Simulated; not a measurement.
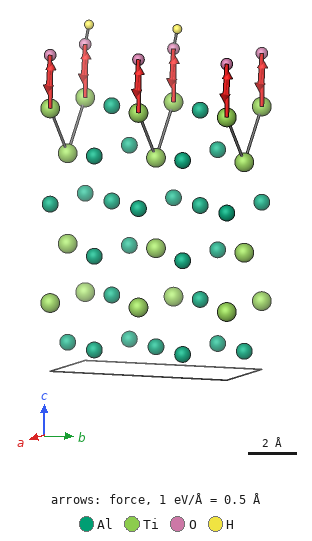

Starting geometry of a slab of composition Ti4Al8HO (cut from the Cmmm phase) with the computed forces as red arrows. The picture is a ball-and-stick view of the 1 × 2 repeat of the cell, outlined in the plane, without the vacuum, seen slightly off an axis.

Case: OH put at a top Ti site. The slab is the (0 1 0) face of TiAl2 with OH on it. 6 atoms are held fixed.

The calculation used an electronic-structure code, DFT PBE, scalar-relativistic, plane waves, PAW. (plane-wave cutoff 420 eV; k-point mesh 7 × 7 × 1; occupations gaussian; smearing width 0.1 eV; no spin polarisation; dipole correction; atoms relaxed in a fixed cell; force threshold 0.03 eV/Å; at most 70 steps)

Is this structure relaxed? If not, where do the atoms go?

Answer. It isn't relaxed: the largest force vector, on a Ti atom, is 4.10 eV/Å. The final displacements follow the starting forces only in part (cosine between the two patterns 0.40). The energy falls by 1.385 eV per cell of the calculation in 12 accepted moves (14 points after the start). Largest force component left free by the constraints: 4.1 eV/Å at the start, 0.0036 eV/Å at the end. The line search rejected the trial step at point 6 of the run, counted from 0. 1 step only repeated the SCF at the same geometry. The forces were under the threshold at step 10 (counted from 0), but the run went on from there. The largest move is that of the H atom, 0.78 Å at 59° to the normal (−c side). Largest moves by element: H 0.78 Å, Ti 0.31 Å, O 0.20 Å, Al 0.11 Å. The cell doesn't change. Among the contacts that change: O–Ti 2.260 → 1.816 Å, Ti–Ti 2.900 → 3.163 Å, Al–Ti 2.778 → 3.010 Å, Al–Ti 2.778 → 2.977 Å. Bond angles that change, for instance: Ti–O–H 155.6° → 133.3°, Ti–Ti–Ti 85.4° → 76.9°, Ti–Ti–O 137.3° → 141.6°.

Limits of the set-up: the cell has an odd number of electrons but was run without spin polarisation; the periodic images lie only 3.9 Å apart, so the values are limited by the cell's size.

The PBE relaxation behind this (14 atoms in its input) needed 5 min on 4 threads of Intel Xeon Platinum 8375C (Ice Lake), with a peak memory of 1.2 GiB. Launch command: `dft run input.yaml --threads 4 --pin off --max-ram 10240MiB --backend cpu --events-out ev --progress --plain --runs-dir out`. The host was shared with other jobs. The program was a development build.
